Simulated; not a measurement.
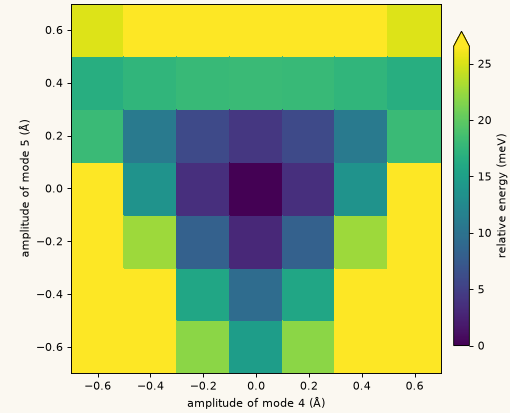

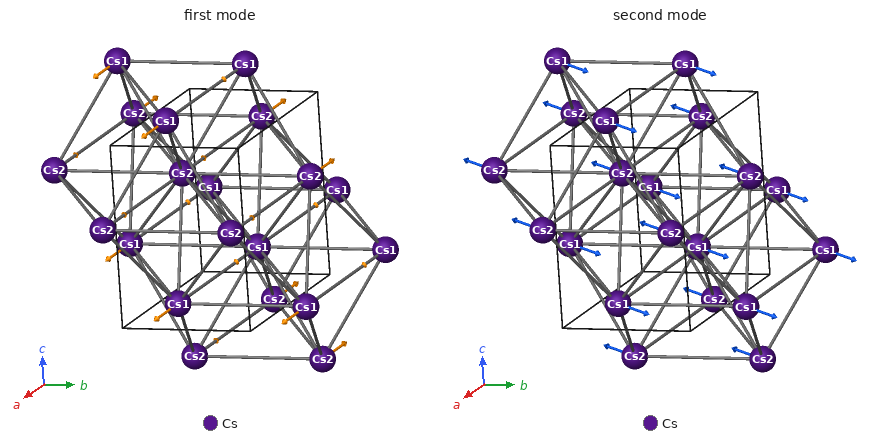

Energy landscape of Cs (P6_3/mmc, No. 194; 2 atoms in the cell). 
- The energy is mapped over two normal modes frozen in (zone-centre modes of the 2-atom cell of this scan).
- The first coordinate is: amplitude of mode 4 (14 cm⁻¹), largest displacement; the second: amplitude of mode 5 (14 cm⁻¹), largest displacement.
- Nothing is relaxed (the cell and all other modes fixed).
- Grid: 7 × 7 points; 28 points were computed and 21 follow by symmetry.
- Points are written as (first, second).
- All energies are given in meV per cell relative to the lowest grid point.
- The calculation used an electronic-structure code, DFT PBEsol, scalar-relativistic, plane waves, PAW. Settings: cutoff 420 eV, k-mesh 12×12×6 in the order of the run's cell vectors, gaussian smearing 0.15 eV, no spin polarisation.

In the figure: one coloured cell a grid point, one colour for all values above the top of the scale. The second picture is the structure at the lowest point

Describe this landscape.

The lowest grid point is at (0.0 Å, 0.0 Å). No other kind of well shows on this grid. The highest grid point, (−0.6 Å, −0.6 Å), lies 71.1 meV above the lowest.

Grid values (meV):

```
second ↓, first →  −0.6  −0.4  −0.2   0.0   0.2   0.4   0.6
              0.6  25.2  33.7  39.7  41.8  39.7  33.7  25.2
              0.4  16.7  17.3  17.8  18.0  17.8  17.3  16.7
              0.2  18.0  10.9   5.9   4.2   5.9  10.9  18.0
              0.0  28.2  13.6   3.6   0.0   3.6  13.6  28.2
             −0.2  43.6  22.7   8.2   3.0   8.2  22.7  43.6
             −0.4  59.6  33.7  15.7   9.3  15.7  33.7  59.6
             −0.6  71.1  42.1  21.9  14.7  21.9  42.1  71.1
```

Each point was launched as `dft run input.yaml --threads 1 --pin off --max-ram 2048MiB --backend cpu --events-out ev --progress --plain --runs-dir out`. Time for the 28 points that were run: 16 min on 1 thread of Intel(R) Xeon(R) Platinum 8375C CPU @ 2.90GHz (Ice Lake), with other jobs on the host.
